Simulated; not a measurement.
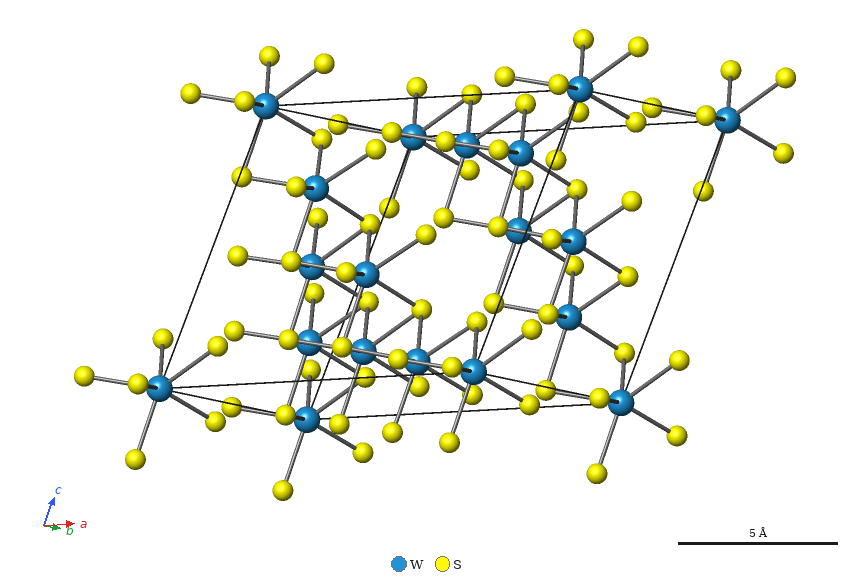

An orthographic ball-and-stick view of the structure, from a general direction. The lines enclose the simulation cell; boundary atoms appear with their images. Some neighbours outside the box are added.

Bonds shown: S–W up to 3.04 Å (cut-off distances).

The composition is W$_{6}$S$_{13}$.

### What is the coordination of W?

Six S in a trigonal prismatic arrangement at about 2.4 Å. Some metal-metal contacts may not be counted.

### What extended units do the bonds make?

The contacts within bonding distance build W6S13 layers parallel to (111).

The initial geometry was a structure listed in the Materials Project, repeated into a supercell with a point defect put in. The atoms were relaxed in a fixed cell with DFT PBE, scalar-relativistic, plane waves, PAW.

Run time: the PBE relaxation behind this (38 atoms in its input) needed 3.2 min of wall time on 4 threads of Arm Neoverse V1, with a peak memory of 3.6 GiB. The host was shared, so the time is rough. The program was a development build.
